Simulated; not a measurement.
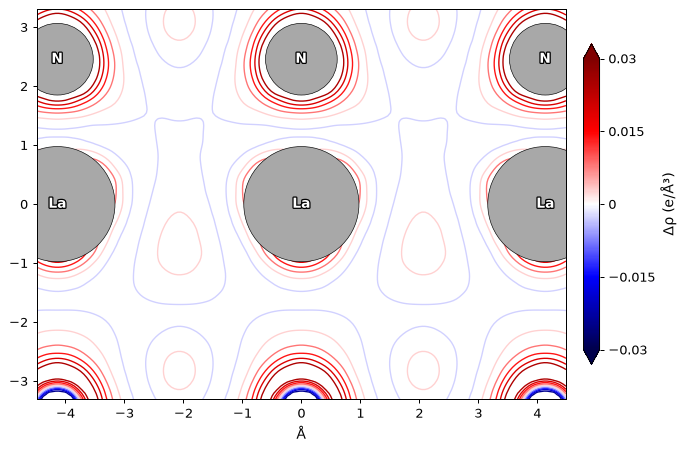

LaN. Difference of the valence pseudo-densities of two functionals at the same geometry, on the (100) plane of the calculation cell: r2SCAN less LDA.

Space group P6₃mc; a structure from a database of computed crystals, not necessarily the ambient phase.

Both computed with an electronic-structure code (plane waves, PAW), on the same k-point mesh. Grey discs cover the atomic cores.

Where does the change of functional move the electrons?

Against LDA, r2SCAN gives more density around N (+0.022 e/Å³ on average at 0.8 Å from the nucleus) and more density in the space between the atoms (+0.004 e/Å³ on average).

Timing: of two timed runs behind this (inputs of 4 atoms), the shorter took 4.4 s of wall time and the longer 26 s, on 2 threads of Arm Neoverse V1. The hosts were shared, and the program was a development build.
